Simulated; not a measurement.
```xyz
5
Lattice="3.9469 0.0000 0.0000 0.0000 3.9469 0.0000 0.0000 0.0000 3.9469" Properties=species:S:1:pos:R:3 pbc="T T T"
Li    1.9734    0.0000    0.0000
Li    0.0000    1.9734    0.0000
Li    0.0000    0.0000    1.9734
Br    1.9734    1.9734    1.9734
O     0.0000    0.0000    0.0000
```

Space group Pm-3m; changed on purpose from its base cell (volume × 0.97).

Computed with DFT PBE, scalar-relativistic, plane waves, PAW.

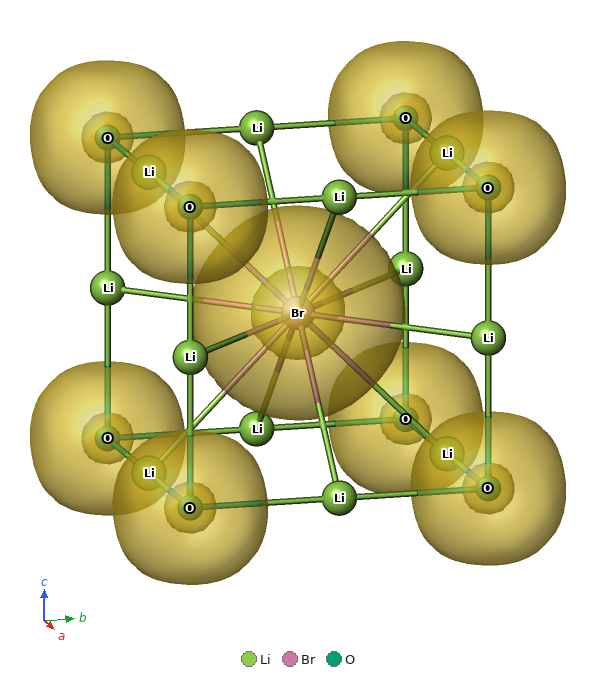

Li3BrO. Isosurface of the ELF at 0.65 (yellow), seen slightly off an axis. Only the valence region is drawn (cores and ρ < 0.01 e/Å³ removed). Sticks mark near contacts.

Describe the localisation domains.

The ELF exceeds this value in one region wrapped around Br (its valence shell) and one region wrapped around O (its valence shell), counted in one cell of 5 atoms. Regions shared between cells count once.

Values along the shortest contacts:
Li–O (1.97 Å): the ELF peaks at about 0.85 in the valence shell of O, 0.7 Å from its nucleus, and falls to about 0 next to Li (an ionic contact with no shared pair). Li–Br (2.79 Å): the ELF is about 0.65 at the midpoint; an ionic contact with no shared pair.

Cost: the PBE single point behind this (5 atoms in its input) took 3.8 s on one thread of Arm Neoverse N1, with a peak memory of 0.3 GiB. Launch command: `dft run input.yaml --threads 1 --pin off --max-ram 2560MiB --backend cpu --events-out ev --progress --plain --runs-dir out`. The host was shared, so the time is rough. The program was a development build.
